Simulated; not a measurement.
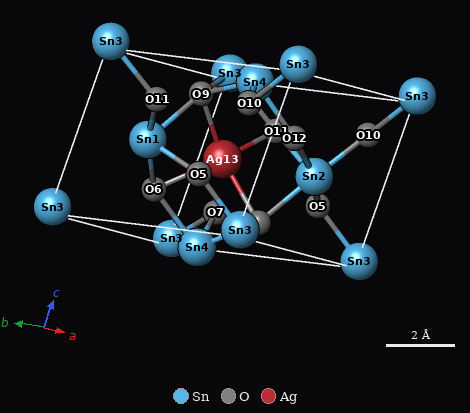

*The starting structure (ball-and-stick view of the cell of the calculation, seen at an oblique angle; atoms are numbered from 1 in the order of the input). An atom can appear more than once, as a periodic image.*

**Nudged elastic band, with input and output: AgSn4O8 (charge +1) (part 1 of 2)**

System: AgSn4O8 (defect cell, 13 atoms in the cell, total charge +1).
Method: DFT PBE, scalar-relativistic, plane waves, PAW, no spin polarisation.

The structure derives from a Materials Project entry. It belongs to a series of runs on one base structure; here: climbing-image band for the jump of Ag by 1.58 A. Figures and captions count atoms from 1; the log counts them from 0 in places.

The input
```yaml
crystal:
  lattice:
    - [-4.8265176369, 0.0, 3.238166658]
    - [4.8265176369, 0.0, 3.238166658]
    - [0.0, 4.8283676022, -3.238166658]
  atoms:
    - { symbol: Sn, position: [0.2333318382, 0.7805165574, 0.5219951593] }
    - { symbol: Sn, position: [0.757512053, 0.2123959085, 0.4780399639] }
    - { symbol: Sn, position: [0.0354600455, 0.0150430999, 0.0447894983] }
    - { symbol: Sn, position: [0.4692475583, 0.4917274784, -0.0447614886] }
    - { symbol: O, position: [0.0455620515, 0.3327789478, 0.3393976865] }
    - { symbol: O, position: [0.4321309533, 0.7924960504, 0.2580609291] }
    - { symbol: O, position: [0.9163124726, 0.7581898306, 0.2149898051] }
    - { symbol: O, position: [0.4559284944, 0.2143041979, 0.1399405971] }
    - { symbol: O, position: [0.5733407443, 0.8169630175, 0.8600172514] }
    - { symbol: O, position: [0.0421818352, 0.2023523445, 0.7850101949] }
    - { symbol: O, position: [1.0333044563, 0.6751324535, 0.7418788351] }
    - { symbol: O, position: [0.4924052559, 0.2072342932, 0.6606671492] }
    - { symbol: Ag, position: [0.6213931489, 0.6224910482, 0.4999313775] }
total_charge: 1
basis:
  ecutwfc: 420
  xc_grid: 2
kpoints:
  mp_grid: { grid: [3, 3, 3], shift: [0.0, 0.0, 0.0] }
hamiltonian:
  xc: pbe
scf:
  occupations: { method: gaussian, width: 0.02 }
output:
  forces: true
neb:
  images: 5
  f_tol: 0.05
  max_iterations: 70
  order_check: false
  final_atoms:
    - { symbol: Sn, position: [0.2414786019, 0.788663321, 0.5219951593] }
    - { symbol: Sn, position: [0.7656440555, 0.2205279109, 0.4780399639] }
    - { symbol: Sn, position: [-0.0364889669, -0.0140090469, -0.0447614886] }
    - { symbol: Sn, position: [0.5297463984, 0.5093294528, 0.0447894983] }
    - { symbol: O, position: [-0.0344351213, 0.3259299759, 0.2580609291] }
    - { symbol: O, position: [0.5066187387, 0.793835635, 0.3393976865] }
    - { symbol: O, position: [0.9567999746, 0.7986773326, 0.2149898051] }
    - { symbol: O, position: [0.4256363992, 0.1840121027, 0.1399405971] }
    - { symbol: O, position: [0.5430542339, 0.7866765071, 0.8600172514] }
    - { symbol: O, position: [0.0826578503, 0.2428283596, 0.7850101949] }
    - { symbol: O, position: [0.953432856, 0.6682618933, 0.6606671492] }
    - { symbol: O, position: [0.5667463816, 0.2085743788, 0.7418788351] }
    - { symbol: Ag, position: [0.3774403293, 0.3785382286, 0.4999313775] }
```

Launch command:
```bash
dft run input.yaml --threads 4 --pin off --max-ram 10240MiB --backend cpu --events-out ev --progress --plain --runs-dir out
```

Output
```
Warning: neb: disabling space-group detection — the band's intermediate images generally break the endpoint symmetry, so no spatial operation reduces the k-mesh or symmetrises the density, except that a semilocal band can use its path's symmetry ahead of convergence; time reversal is kept, so that k and −k are solved as one point where they differ and the mesh holds both, and exact exchange and, on two spinor components, a DFT+U term hold to it where the run has them: on two components no moment then forms, and a state that bears one, which a typed moment (crystal.atoms[].spin; refused beside efield: under a hybrid functional) reaches, can lie lower, under hf by electronvolts; crystal.symmetry.detect: false (a key that needs symmetry detection or time reversal refuses this as the deck is read) with time_reversal: false beside it drops time reversal too
Engine: dft, x86_64-unknown-linux-gnu
Pseudopotentials: kind: paw
Pseudopotential: Sn, paw, valence charge 14, recommended cutoff 420 eV (normal), Sn.paw
Pseudopotential: O, paw, valence charge 6, recommended cutoff 420 eV (normal), O.paw
Pseudopotential: Ag, paw, valence charge 19, recommended cutoff 420 eV (normal), Ag.paw
Functional definition: PBE
  parameter kappa = 0.804
  parameter beta = 0.06672455060314922
  exchange = pbe_x(kappa = kappa, mu = beta*pi^2/3)
  correlation = pbe_c(beta = beta)
parallel-image band execution: 4 concurrent image workers
NEB image 0
Crystal: 13 atoms, lattice volume = 150.926 Å³
Basis set: ecut = 420 eV, 2975 PW (Γ), exchange–correlation on 80×80×80 points (8 copies of the dense FFT grid, shifted against one another)
Bands: 74, of which v1, the nominal top of the filled ones, is band 61 counted from 1 (60 counted from 0)
Symmetry: 1 space group operations
k-points: 14 of 27 (time reversal used)
Non-local potential: Sn, projectors of the file, l = 0: 2, l = 1: 2, l = 2: 2, l = 3: 2
Non-local potential: O, projectors of the file, l = 0: 2, l = 1: 2, l = 2: 1
Non-local potential: Ag, projectors of the file, l = 0: 3, l = 1: 2, l = 2: 2, l = 3: 1
PAW form: soft (Blöchl's): semilocal exchange-correlation on the pseudo side does not see the compensation charge
PAW one-centre angular grid: Sn, 590 points (default); XC on 64 Gauss nodes
PAW one-centre angular grid: O, 110 points (default); XC on 64 Gauss nodes
PAW one-centre angular grid: Ag, 590 points (default); XC on 64 Gauss nodes
Initial density: superposition of atomic densities (neutral atoms scaled as one to the charged cell's electrons: chi_scale 0, normalization atom), corrected by the library's trained network
Initial wavefunctions: pseudopotential atomic-orbital guess
Functional: x = pbe(κ = 0.804, μ = 0.2195149727645171), c = pbe(β = 0.06672455060314922)
SCF iter   1: F=—  HF=-36235.450250 eV  |F-HF|=—  |Δ(HF+E_count)|=         —  Δρ=2.81e-2  dr2=1.12e0  ethr=1.77e-3  ⟨swp⟩=5.9  Hψ=4060  notcnv=0  defer=9
preconditioner: auto → Resta (q_TF=auto, 2.633 Å⁻¹)  ε∞=4.1  [insulator: Δε(μ)=0.125 eV  Ē_g=18.266 eV  σ=0.020 eV  W_gap=1.00  n_scr=46 (ndim 8)  ℏωp=32.3 eV  f_vac=0.025  D(μ)=0.00/eV (n_scr^D=0)  ε∞_Penn≈4.1]
SCF iter   2: F=—  HF=-36235.085474 eV  |F-HF|=—  |Δ(HF+E_count)|=   3.65e-1  Δρ=8.65e-3  dr2=9.38e-2  ethr=9.16e-4  ⟨swp⟩=2.4  Hψ=2130  notcnv=0  defer=115
SCF iter   3: F=—  HF=-36235.047403 eV  |F-HF|=—  |Δ(HF+E_count)|=   3.81e-2  Δρ=3.27e-3  dr2=1.86e-2  ethr=7.69e-5  ⟨swp⟩=3.0  Hψ=1842  notcnv=0  defer=115
SCF iter   4: F=—  HF=-36235.039408 eV  |F-HF|=—  |Δ(HF+E_count)|=   8.00e-3  Δρ=1.31e-3  dr2=2.69e-3  ethr=1.52e-5  ⟨swp⟩=2.0  Hψ=1842  notcnv=0  defer=115
SCF iter   5: F=—  HF=-36235.039005 eV  |F-HF|=—  |Δ(HF+E_count)|=   4.03e-4  Δρ=6.44e-4  dr2=5.86e-4  ethr=2.21e-6  ⟨swp⟩=2.0  Hψ=1468  notcnv=0  defer=115
SCF iter   6: F=—  HF=-36235.038976 eV  |F-HF|=—  |Δ(HF+E_count)|=   2.86e-5  Δρ=2.55e-4  dr2=1.04e-4  ethr=4.80e-7  ⟨swp⟩=2.0  Hψ=1320  notcnv=0  defer=115
SCF iter   7: F=—  HF=-36235.038975 eV  |F-HF|=—  |Δ(HF+E_count)|=   9.29e-7  Δρ=8.48e-5  dr2=1.41e-5  ethr=8.52e-8  ⟨swp⟩=2.0  Hψ=1308  notcnv=0  defer=115
SCF iter   8: F=—  HF=-36235.038989 eV  |F-HF|=—  |Δ(HF+E_count)|=   1.35e-5  Δρ=3.05e-5  dr2=1.68e-6  ethr=1.15e-8  ⟨swp⟩=2.0  Hψ=1449  notcnv=0  defer=115
SCF iter   9: F=—  HF=-36235.038991 eV  |F-HF|=—  |Δ(HF+E_count)|=   2.01e-6  Δρ=3.17e-5  dr2=1.40e-6  ethr=1.38e-9  ⟨swp⟩=2.0  Hψ=1439  notcnv=0  defer=115
SCF iter  10: F=—  HF=-36235.038990 eV  |F-HF|=—  |Δ(HF+E_count)|=   1.63e-7  Δρ=9.14e-6  dr2=1.29e-7  ethr=1.15e-9  ⟨swp⟩=2.0  Hψ=1292  notcnv=0  defer=115
SCF iter  11: F=-36235.038991 eV  HF=-36235.038990 eV  |F-HF|=1.12e-8  |Δ(HF+E_count)|=   1.36e-7  Δρ=2.89e-6  dr2=1.46e-8  ethr=8.20e-11  ⟨swp⟩=5.0  Hψ=3358  notcnv=0
SCF 1 converged in 11 iterations: F = -36235.038991 eV  dr2 = 1.46e-8
  greatest PAW one-centre occupation: 1.000 electrons in one spin orbital (limit 2), on the Ag atom at site 12 (counted from 0), in its partial waves of l = 0
NSCF: frozen V_eff on 14 k-points
NEB image 6
SCF iter   1: F=—  HF=-36235.450563 eV  |F-HF|=—  |Δ(HF+E_count)|=         —  Δρ=2.81e-2  dr2=1.12e0  ethr=1.77e-3  ⟨swp⟩=6.0  Hψ=4076  notcnv=0  defer=5
SCF iter   2: F=—  HF=-36235.085478 eV  |F-HF|=—  |Δ(HF+E_count)|=   3.65e-1  Δρ=8.65e-3  dr2=9.39e-2  ethr=9.16e-4  ⟨swp⟩=2.4  Hψ=2130  notcnv=0  defer=115
SCF iter   3: F=—  HF=-36235.047388 eV  |F-HF|=—  |Δ(HF+E_count)|=   3.81e-2  Δρ=3.27e-3  dr2=1.86e-2  ethr=7.69e-5  ⟨swp⟩=3.0  Hψ=1842  notcnv=0  defer=115
SCF iter   4: F=—  HF=-36235.039391 eV  |F-HF|=—  |Δ(HF+E_count)|=   8.00e-3  Δρ=1.32e-3  dr2=2.72e-3  ethr=1.52e-5  ⟨swp⟩=2.0  Hψ=1842  notcnv=0  defer=115
SCF iter   5: F=—  HF=-36235.038981 eV  |F-HF|=—  |Δ(HF+E_count)|=   4.10e-4  Δρ=6.45e-4  dr2=5.87e-4  ethr=2.23e-6  ⟨swp⟩=2.0  Hψ=1468  notcnv=0  defer=115
SCF iter   6: F=—  HF=-36235.038955 eV  |F-HF|=—  |Δ(HF+E_count)|=   2.61e-5  Δρ=2.54e-4  dr2=1.03e-4  ethr=4.81e-7  ⟨swp⟩=2.0  Hψ=1320  notcnv=0  defer=115
SCF iter   7: F=—  HF=-36235.038991 eV  |F-HF|=—  |Δ(HF+E_count)|=   3.63e-5  Δρ=8.45e-5  dr2=1.40e-5  ethr=8.46e-8  ⟨swp⟩=2.0  Hψ=1307  notcnv=0  defer=115
SCF iter   8: F=—  HF=-36235.038989 eV  |F-HF|=—  |Δ(HF+E_count)|=   2.47e-6  Δρ=2.91e-5  dr2=1.56e-6  ethr=1.15e-8  ⟨swp⟩=2.0  Hψ=1445  notcnv=0  defer=115
SCF iter   9: F=—  HF=-36235.038991 eV  |F-HF|=—  |Δ(HF+E_count)|=   1.99e-6  Δρ=2.83e-5  dr2=1.12e-6  ethr=1.28e-9  ⟨swp⟩=2.0  Hψ=1439  notcnv=0  defer=115
SCF iter  10: F=—  HF=-36235.038990 eV  |F-HF|=—  |Δ(HF+E_count)|=   1.19e-7  Δρ=9.87e-6  dr2=1.47e-7  ethr=9.16e-10  ⟨swp⟩=2.0  Hψ=1325  notcnv=0  defer=115
SCF iter  11: F=-36235.038991 eV  HF=-36235.038990 eV  |F-HF|=1.12e-8  |Δ(HF+E_count)|=   1.12e-7  Δρ=3.16e-6  dr2=1.70e-8  ethr=8.20e-11  ⟨swp⟩=5.0  Hψ=3288  notcnv=0
SCF 2 converged in 11 iterations: F = -36235.038991 eV  dr2 = 1.70e-8
[... from here on the iterations of each SCF are left out, up to the last one ...]
NSCF: frozen V_eff on 14 k-points
NEB end point (image 0): max|allowed force component| = 1.217e-2 eV/Å (the criterion of neb.relax_end_points is 1.000e-2)
NEB end point (image 6): max|allowed force component| = 1.218e-2 eV/Å (the criterion of neb.relax_end_points is 1.000e-2)
NEB image 1
preconditioner: auto → Resta (q_TF=auto, 2.633 Å⁻¹)  ε∞=4.1  [insulator: Δε(μ)=0.189 eV  Ē_g=18.370 eV  σ=0.020 eV  W_gap=1.00  n_scr=46 (ndim 8)  ℏωp=32.3 eV  f_vac=0.023  D(μ)=0.00/eV (n_scr^D=0)  ε∞_Penn≈4.1]
SCF 3 converged in 10 iterations: F = -36234.957358 eV  dr2 = 8.88e-8
NEB image 2
preconditioner: auto → Resta (q_TF=auto, 2.633 Å⁻¹)  ε∞=4.1  [insulator: Δε(μ)=0.244 eV  Ē_g=18.439 eV  σ=0.020 eV  W_gap=1.00  n_scr=46 (ndim 8)  ℏωp=32.3 eV  f_vac=0.023  D(μ)=0.00/eV (n_scr^D=0)  ε∞_Penn≈4.1]
SCF 4 converged in 10 iterations: F = -36234.812693 eV  dr2 = 7.74e-8
NEB image 3
preconditioner: auto → Resta (q_TF=auto, 2.633 Å⁻¹)  ε∞=4.1  [insulator: Δε(μ)=0.260 eV  Ē_g=18.465 eV  σ=0.020 eV  W_gap=1.00  n_scr=46 (ndim 8)  ℏωp=32.3 eV  f_vac=0.024  D(μ)=0.00/eV (n_scr^D=0)  ε∞_Penn≈4.1]
SCF 5 converged in 10 iterations: F = -36234.741597 eV  dr2 = 6.85e-8
NEB image 4
SCF 6 converged in 10 iterations: F = -36234.812693 eV  dr2 = 7.76e-8
NEB image 5
SCF 7 converged in 10 iterations: F = -36234.957358 eV  dr2 = 8.90e-8
NEB iter   1: max|band force component| = 1.029e0 eV/Å  barrier→ = 0.2974 eV  barrier← = 0.2974 eV  Δτ_max = 0.0454 Å  (72 SCF iters)
NEB image 1
Initial density: handed on by an earlier stage of this run
Initial wavefunctions: those handed on with the density
preconditioner: auto → Resta (q_TF=auto, 2.633 Å⁻¹)  ε∞=4.2  [insulator: Δε(μ)=0.121 eV  Ē_g=18.081 eV  σ=0.020 eV  W_gap=1.00  n_scr=46 (ndim 8)  ℏωp=32.3 eV  f_vac=0.026  D(μ)=0.00/eV (n_scr^D=0)  ε∞_Penn≈4.2]
SCF 8 converged in 9 iterations: F = -36234.988553 eV  dr2 = 3.93e-8
NEB image 2
preconditioner: auto → Resta (q_TF=auto, 2.633 Å⁻¹)  ε∞=4.2  [insulator: Δε(μ)=0.148 eV  Ē_g=18.122 eV  σ=0.020 eV  W_gap=1.00  n_scr=46 (ndim 8)  ℏωp=32.3 eV  f_vac=0.025  D(μ)=0.00/eV (n_scr^D=0)  ε∞_Penn≈4.2]
SCF 9 converged in 9 iterations: F = -36234.894312 eV  dr2 = 9.27e-8
NEB image 3
preconditioner: auto → Resta (q_TF=auto, 2.633 Å⁻¹)  ε∞=4.2  [insulator: Δε(μ)=0.164 eV  Ē_g=18.138 eV  σ=0.020 eV  W_gap=1.00  n_scr=46 (ndim 8)  ℏωp=32.3 eV  f_vac=0.025  D(μ)=0.00/eV (n_scr^D=0)  ε∞_Penn≈4.2]
SCF 10 converged in 9 iterations: F = -36234.845928 eV  dr2 = 5.85e-8
NEB image 4
SCF 11 converged in 9 iterations: F = -36234.894312 eV  dr2 = 9.26e-8
NEB image 5
SCF 12 converged in 9 iterations: F = -36234.988553 eV  dr2 = 3.92e-8
NEB iter   2: max|band force component| = 2.711e-1 eV/Å  barrier→ = 0.1931 eV  barrier← = 0.1931 eV  CI = image 3  Δτ_max = 0.0284 Å  (45 SCF iters)
NEB image 1
preconditioner: auto → Resta (q_TF=auto, 2.633 Å⁻¹)  ε∞=4.2  [insulator: Δε(μ)=0.107 eV  Ē_g=18.062 eV  σ=0.020 eV  W_gap=1.00  n_scr=46 (ndim 8)  ℏωp=32.3 eV  f_vac=0.026  D(μ)=0.00/eV (n_scr^D=0)  ε∞_Penn≈4.2]
SCF 13 converged in 7 iterations: F = -36234.993143 eV  dr2 = 9.48e-8
NEB image 2
preconditioner: auto → Resta (q_TF=auto, 2.633 Å⁻¹)  ε∞=4.2  [insulator: Δε(μ)=0.128 eV  Ē_g=18.094 eV  σ=0.020 eV  W_gap=1.00  n_scr=46 (ndim 8)  ℏωp=32.3 eV  f_vac=0.025  D(μ)=0.00/eV (n_scr^D=0)  ε∞_Penn≈4.2]
SCF 14 converged in 8 iterations: F = -36234.904970 eV  dr2 = 2.97e-8
NEB image 3
preconditioner: auto → Resta (q_TF=auto, 2.633 Å⁻¹)  ε∞=4.2  [insulator: Δε(μ)=0.142 eV  Ē_g=18.106 eV  σ=0.020 eV  W_gap=1.00  n_scr=46 (ndim 8)  ℏωp=32.3 eV  f_vac=0.025  D(μ)=0.00/eV (n_scr^D=0)  ε∞_Penn≈4.2]
SCF 15 converged in 8 iterations: F = -36234.859119 eV  dr2 = 3.61e-8
NEB image 4
SCF 16 converged in 8 iterations: F = -36234.904970 eV  dr2 = 2.97e-8
NEB image 5
SCF 17 converged in 7 iterations: F = -36234.993143 eV  dr2 = 9.51e-8
NEB iter   3: max|band force component| = 5.985e-2 eV/Å  barrier→ = 0.1799 eV  barrier← = 0.1799 eV  CI = image 3  Δτ_max = 0.0239 Å  (38 SCF iters)
NEB image 1
preconditioner: auto → Resta (q_TF=auto, 2.633 Å⁻¹)  ε∞=4.2  [insulator: Δε(μ)=0.101 eV  Ē_g=18.052 eV  σ=0.020 eV  W_gap=1.00  n_scr=46 (ndim 8)  ℏωp=32.3 eV  f_vac=0.027  D(μ)=0.01/eV (n_scr^D=0)  ε∞_Penn≈4.2]
SCF 18 converged in 7 iterations: F = -36234.994113 eV  dr2 = 8.48e-8
NEB image 2
preconditioner: auto → Resta (q_TF=auto, 2.633 Å⁻¹)  ε∞=4.2  [insulator: Δε(μ)=0.117 eV  Ē_g=18.079 eV  σ=0.020 eV  W_gap=1.00  n_scr=46 (ndim 8)  ℏωp=32.3 eV  f_vac=0.025  D(μ)=0.00/eV (n_scr^D=0)  ε∞_Penn≈4.2]
SCF 19 converged in 8 iterations: F = -36234.907337 eV  dr2 = 2.39e-8
NEB image 3
preconditioner: auto → Resta (q_TF=auto, 2.633 Å⁻¹)  ε∞=4.2  [insulator: Δε(μ)=0.130 eV  Ē_g=18.090 eV  σ=0.020 eV  W_gap=1.00  n_scr=46 (ndim 8)  ℏωp=32.3 eV  f_vac=0.025  D(μ)=0.00/eV (n_scr^D=0)  ε∞_Penn≈4.2]
SCF 20 converged in 7 iterations: F = -36234.861835 eV  dr2 = 8.98e-8
NEB image 4
SCF 21 converged in 8 iterations: F = -36234.907337 eV  dr2 = 2.38e-8
NEB image 5
iter 1 solved again at ethr=3.13e-6 eV; its pass at ethr=3.10e-3 eV (dr2=3.82e-3 eV) is discarded
SCF iter   1: F=—  HF=-36234.995322 eV  |F-HF|=—  |Δ(HF+E_count)|=         —  Δρ=2.41e-3  dr2=3.89e-3  ethr=3.13e-6  ⟨swp⟩=3.0  Hψ=3896  notcnv=0
SCF iter   2: F=—  HF=-36234.994244 eV  |F-HF|=—  |Δ(HF+E_count)|=   1.08e-3  Δρ=1.12e-3  dr2=7.45e-4  ethr=3.13e-6  ⟨swp⟩=2.1  Hψ=1984  notcnv=0
SCF iter   3: F=—  HF=-36234.994126 eV  |F-HF|=—  |Δ(HF+E_count)|=   1.18e-4  Δρ=4.31e-4  dr2=2.16e-4  ethr=6.11e-7  ⟨swp⟩=2.0  Hψ=1790  notcnv=0
SCF iter   4: F=—  HF=-36234.994098 eV  |F-HF|=—  |Δ(HF+E_count)|=   2.77e-5  Δρ=1.42e-4  dr2=2.79e-5  ethr=1.77e-7  ⟨swp⟩=2.0  Hψ=1368  notcnv=0
SCF iter   5: F=—  HF=-36234.994113 eV  |F-HF|=—  |Δ(HF+E_count)|=   1.48e-5  Δρ=5.48e-5  dr2=4.19e-6  ethr=2.28e-8  ⟨swp⟩=2.0  Hψ=1395  notcnv=0
SCF iter   6: F=—  HF=-36234.994113 eV  |F-HF|=—  |Δ(HF+E_count)|=   1.88e-7  Δρ=2.06e-5  dr2=5.96e-7  ethr=3.44e-9  ⟨swp⟩=2.0  Hψ=1453  notcnv=0
SCF iter   7: F=-36234.994113 eV  HF=-36234.994113 eV  |F-HF|=7.03e-9  |Δ(HF+E_count)|=   5.63e-8  Δρ=8.42e-6  dr2=8.49e-8  ethr=8.20e-11  ⟨swp⟩=3.9  Hψ=4382  notcnv=0
SCF 22 converged in 7 iterations: F = -36234.994113 eV  dr2 = 8.49e-8
NEB image 1
NSCF: frozen V_eff on 14 k-points
NEB image 2
NSCF: frozen V_eff on 14 k-points
NEB image 4
NSCF: frozen V_eff on 14 k-points
NEB image 5
NSCF: frozen V_eff on 14 k-points
NEB image 3
NSCF: frozen V_eff on 14 k-points
the band table was solved once a step of the walk had ended and its energy, with any forces and stress, was formed, with the checks that follow a solve (3930 applications of the Hamiltonian). They found nothing against the state; the energy, forces and stress were not computed again (output.eigenvalues in the input reference)
NEB iter   4: max|band force component| = 3.843e-2 eV/Å  barrier→ = 0.1772 eV  barrier← = 0.1772 eV  CI = image 3  Δτ_max = 0.0000 Å  (37 SCF iters)
```

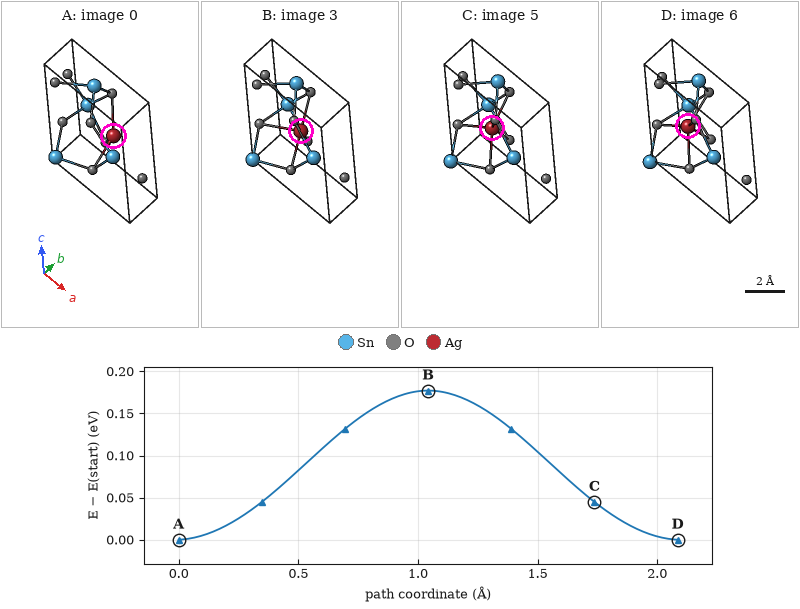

*Images of the last band (counted from 0; ball-and-stick, simulation cell, seen slightly off an axis), with the moving atom and its periodic copies ringed, above the energy along the path; the line is a cubic interpolation that uses the forces.*

The highest image is number 3, 0.177 eV above the start and 0.177 eV above the end (the climbing image); start and end have the same energy. The path is 2.08 Å long, and Ag13 moves most (1.58 Å). The band converged in 4 iterations.

A run of the PBE path search behind this (13 atoms in its input) took 2.2 min on 4 threads of Arm Neoverse V2, with a peak memory of 1.2 GiB. The host was shared with other jobs. The program was a development build.
